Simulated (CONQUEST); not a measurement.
# Run report: Tl, density-of-states run

Tl (2 atoms in the cell), computed with Kohn-Sham DFT of a periodic cell, B86bPBE, PseudoDojo NC LDA, no spin polarisation (CONQUEST 1.3).

The structure derives from a Materials Project entry.

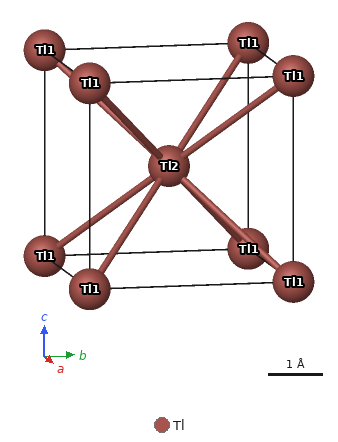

Fig. 1: The structure (ball-and-stick view of the cell of the calculation, seen slightly off an axis; atoms are numbered from 1 in the order of the input).

### Input file
```
IO.Title Tl
IO.Coordinates coords.dat
IO.FractionalAtomicCoords T
IO.Iprint 2
IO.Iprint_init 1
General.NumberOfSpecies 1
General.PseudopotentialType hamann
General.DistanceUnits A
General.FunctionalType -105130
General.DifferentFunctional T
AtomMove.TypeOfRun static
AtomMove.FullStress T
Grid.GridCutoff 80
DM.SolutionMethod diagon
Diag.MPMesh T
Diag.GammaCentred T
Diag.MPMeshX 5
Diag.MPMeshY 5
Diag.MPMeshZ 5
Diag.kT 0.00183747
minE.SCTolerance 1e-6
SC.MaxIters 100
IO.AtomChargeOutput T
IO.writeDOS T
IO.write_proj_DOS T
%block ChemicalSpeciesLabel
1 204.380 Tl
%endblock
```

Run on 1 thread of Intel Xeon (Granite Rapids), 192 GiB of memory available, shared host.

Run as:
```bash
Conquest, then PostProcessCQ with the Process lines added to Conquest_input
```

### Log
```
Simulation cell dimensions:     3.9120 A  x     3.9120 A  x     3.9120 A

      Atomic coordinates (A )
         Atom         X         Y         Z  Species
            1    0.0000    0.0000    0.0000        1
            2    3.6963    3.6963    3.6963        1

         Monkhorst-Pack mesh:   5 x   5 x   5 gamma-centred
        This calculation includes non-local pseudopotentials,
         with a maximum core radius of      8.20069698

    Job title: Tl
    Job to be run: static calculation

    Ground state search:
      Support functions represented with PAO basis
      1:1 PAO to SF mapping
      Non-spin-polarised electrons
      Solving for the K matrix using diagonalisation
      Using Fermi-Dirac smearing

    Integration grid size:     32 x   32 x   32

    Integration grid spacing:  0.122 A  x 0.122 A  x 0.122 A

    Number of species:  1
    --------------------------------------------------------
    |   #  mass (au)  Charge (e)  SF Rad (A )  NSF  Label  |
    --------------------------------------------------------
    |   1    204.380      13.000        4.523   18  Tl     |
    --------------------------------------------------------
          SCF tolerance:                 0.00000100
          SCF iterations:               100

    LibXC version:  6. 2. 2
    Using the GGA functional Becke 86 with modified gradient correction
    Using the GGA functional Perdew, Burke & Ernzerhof

           radial cut-off to be used is taken to be max PAO cut-off radius for this species:    8.200697

           greatest ang. mom. for making density from PAOs:  2
    Minimum blocs/proc is      512. Maximum blocs/proc is      512
    set_atom_dens: In set_atomic_density, electrons :      26.000000000000
 matrix_size & matrix_size_padH =           36          36

    Screened ion int: energy:     -91.451697092137 Ha

    new_SC_potl: Starting.  Tolerance:  0.10000E-05

    PulayMixSC: Starting Pulay mixing, A_up =  0.500 A_dn =  0.500
    PulayMixSC: Spin non-polarised calculation.
          Harris-Foulkes Energy            :      -121.828200376766901 Ha
          GroundState Energy (E-(1/2)TS)   :      -121.828719777690367 Ha
          Free Energy (E-TS)               :      -121.829239178613832 Ha
          DFT Total Energy                 :      -121.823263400072321 Ha
          Total number of electrons        :        26.000000000000227
    PulayMixSC: Pulay iteration     1 residual:              0.11435E-02
          Harris-Foulkes Energy            :      -121.825430501355726 Ha
          GroundState Energy (E-(1/2)TS)   :      -121.825948471656304 Ha
          Free Energy (E-TS)               :      -121.826466441956867 Ha
          DFT Total Energy                 :      -121.825353841202627 Ha
          Total number of electrons        :        26.000041090010274
    PulayMixSC: Pulay iteration     2 residual:              0.24587E-03
          Harris-Foulkes Energy            :      -121.825389829021191 Ha
          GroundState Energy (E-(1/2)TS)   :      -121.825907542387014 Ha
          Free Energy (E-TS)               :      -121.826425255752838 Ha
          DFT Total Energy                 :      -121.825392041367536 Ha
          Total number of electrons        :        26.000065649577266
    PulayMixSC: Pulay iteration     3 residual:              0.11870E-03
          Harris-Foulkes Energy            :      -121.825391911740482 Ha
          GroundState Energy (E-(1/2)TS)   :      -121.825909634737371 Ha
          Free Energy (E-TS)               :      -121.826427357734246 Ha
          DFT Total Energy                 :      -121.825391904782350 Ha
          Total number of electrons        :        26.000087860233631
    PulayMixSC: Pulay iteration     4 residual:              0.16952E-05
          Harris-Foulkes Energy            :      -121.825391795783247 Ha
          GroundState Energy (E-(1/2)TS)   :      -121.825909527554231 Ha
          Free Energy (E-TS)               :      -121.826427259325229 Ha
          DFT Total Energy                 :      -121.825391787238544 Ha
          Total number of electrons        :        26.000085816690817
    PulayMixSC: Pulay iteration     5 residual:              0.16079E-05
          Harris-Foulkes Energy            :      -121.825391828887660 Ha
          GroundState Energy (E-(1/2)TS)   :      -121.825909557135930 Ha
          Free Energy (E-TS)               :      -121.826427285384213 Ha
          DFT Total Energy                 :      -121.825391828879177 Ha
          Total number of electrons        :        26.000085587573878
    PulayMixSC: Pulay iteration     6 residual:              0.45618E-07
    PulayMixSC: Reached SCF tolerance of  0.45618E-07 after      6 iterations
      | Number of electrons      =        26.000086
      |* band energy as 2Tr[K.H] =       -13.187658680489514 Ha
      |  screened ion-ion energy =       -91.451697092136726 Ha
      |  Ha correction           =         0.452447126929225 Ha
      |  XC correction           =       -17.638482921816419 Ha
      | GS Energy as E-(1/2)TS   =      -121.825909557135930 Ha
      | Free Energy as E-TS      =      -121.826427285384213 Ha
      |* Harris-Foulkes energy   =      -121.825391828887660 Ha
      |* DFT total energy        =      -121.825391828879177 Ha
      |  estimated accuracy      =        -0.000000000008484 Ha
    get_E_and_F: Change in energy during last step of electronic optimisation: -0.33104E-07

    BIBLIOGRAPHY: Please consider citing the following references in the conquest.bib file

    CONQUEST:         Bowler2002pt, Miyazaki2004, Nakata2020
    Basis:            Bowler2019
    DM:               Bowler:2006xr
    Pseudopotentials: Hamann2013, Bowler2019
    XC references from LibXC:
      A. D. Becke.,  J. Chem. Phys. 84, 4524 (1986)
      J. P. Perdew, K. Burke, and M. Ernzerhof.,  Phys. Rev. Lett. 77, 3865 (1996)

    Warnings written to file Conquest_warnings; please check
```

### File coords.dat
```
    3.9119903470     0.0000000000     0.0000000000
    0.0000000000     3.9119903470     0.0000000000
    0.0000000000     0.0000000000     3.9119903470
2
  0.0000000000   0.0000000000   0.0000000000 1 T T T
  0.5000000000   0.5000000000   0.5000000000 1 T T T
```

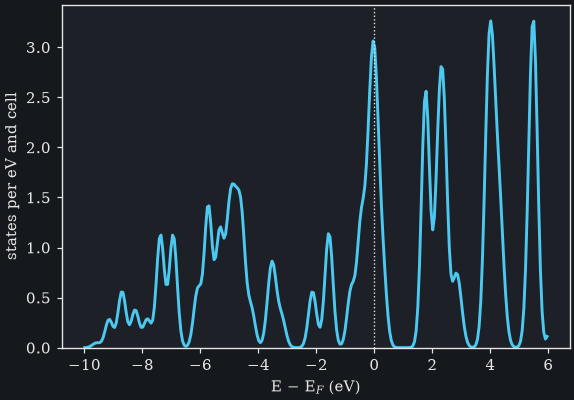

Fig. 2: Density of states from the levels on the mesh of the run, whose fine structure reflects that mesh, with energies from the Fermi level of the run. At the top of the window the curve may fall because the computed bands end.

### Results in brief

```tsv
quantity	value
outcome	converged
space group (tolerance 0.01 Å)	Im-3m (229)
electrons treated	26
free energy	−3315.0660 eV
Fermi energy of the self-consistent step	−4.073 eV
gap on the k-point mesh	none (metallic)
wall time	15 s
peak memory	0.27 GiB
```

### Notes

Further notes kept with the run: read_and_write: Functional in input file differs to pseudopotential but proceeding: -105130 -1012. Points of doubt noted for this run: output prints bohr positions as angstrom; potential of other functional. Spin–orbit coupling is left out, which matters for Tl.
